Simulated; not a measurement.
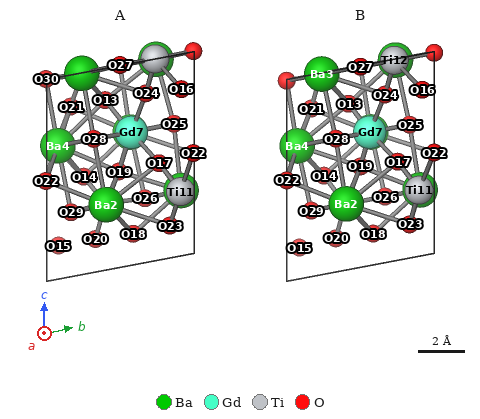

Two geometries of a defect cell of composition Ba$_{6}$GdTi$_{5}$O$_{18}$, drawn at one scale. One is the start of a relaxation, the other its converged end. The picture is a ball-and-stick view of the cell of the calculation (origin shifted), seen along the a axis.

Level of theory: DFT PBE, scalar-relativistic, plane waves, PAW. Set-up: plane-wave cutoff 420 eV; k-point mesh 2 × 2 × 2; occupations gaussian; smearing width 0.02 eV; mesh shifted by (0.5, 0.5, 0.5); collinear spin; atoms relaxed in a fixed cell; force threshold 0.03 eV/Å; at most 40 steps.

Which one is relaxed?

Structure A is the relaxed one. An O atom moves most: 0.29 Å along [−1 −1 −2]. Largest moves by element: O 0.29 Å, Gd 0.13 Å, Ti 0.13 Å, Ba 0.05 Å. The lattice vectors keep their values. Among the contacts that change: Gd–O 1.846 → 2.219 Å, O–Ti 2.269 → 1.917 Å, O–Ti 2.269 → 1.942 Å, O–Ti 2.269 → 2.052 Å. Among the angles between lasting bonds that change: O–Ti–O 166.5° → 155.3°, Ba–O–Ti 96.8° → 105.1°, O–Ti–O 166.5° → 174.3°. After 7 accepted moves (8 points after the start) the energy has fallen by 3.061 eV per cell of the calculation. The largest force component goes from 7 to 0.01 eV/Å. The line search rejected the trial step at point 5 of the run, counted from 0. The run took 2.1 min on 8 threads of Arm Neoverse V1, on a shared host, peak memory 2 GiB.

Limits of the set-up: the k-point mesh may be coarse for a cell with partly filled bands; the periodic images lie only 7.1 Å apart, so the values are limited by the cell's size.
